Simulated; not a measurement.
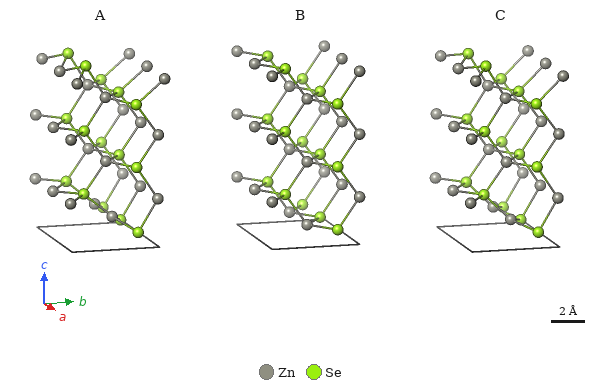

3 geometries from one relaxation of a slab of composition ZnSe (cut from the F-43m phase), in shuffled order. The picture is a ball-and-stick view of the 2 × 1 repeat of the cell, outlined in the plane, without the vacuum, seen slightly off an axis.

Case: (1 1 0) slab, atoms relaxed. The slab is the (1 1 0) face of ZnSe.

These are results of DFT LDA, scalar-relativistic, plane waves, PAW, not measurements. Set-up: plane-wave cutoff 420 eV; k-point mesh 7 × 5 × 1; occupations gaussian; smearing width 0.05 eV; no spin polarisation; dipole correction; atoms relaxed in a fixed cell; force threshold 0.02 eV/Å; at most 60 steps.

Put them in the order of the run, from the start to the converged end.

B, C, A. They are steps 0, 2, 4, at +1.035 eV per cell of the calculation, +90.4 meV per cell of the calculation relative to the last. Over 4 geometry steps the energy falls by 1.035 eV per cell of the calculation. Largest force component: 1.1 eV/Å at the start, 0.011 eV/Å at the end. The largest moves relative to the structure's centre, 0.59 Å, are those of Zn atoms. Largest moves by element: Zn 0.59 Å, Se 0.18 Å. The cell stays as it was. Near-neighbour distances that change, for instance: Se–Zn 2.411 → 2.351 Å, Se–Zn 2.411 → 2.444 Å, Se–Zn 2.411 → 2.395 Å, Se–Zn 2.411 → 2.421 Å. Among the angles between lasting bonds that change: Zn–Se–Zn 109.5° → 90.2°, Zn–Se–Zn 109.5° → 94.4°, Se–Zn–Se 109.5° → 122.7°. Cost: 2.5 min on 4 threads of Arm Neoverse V2, on a shared host, peak memory 1.6 GiB.
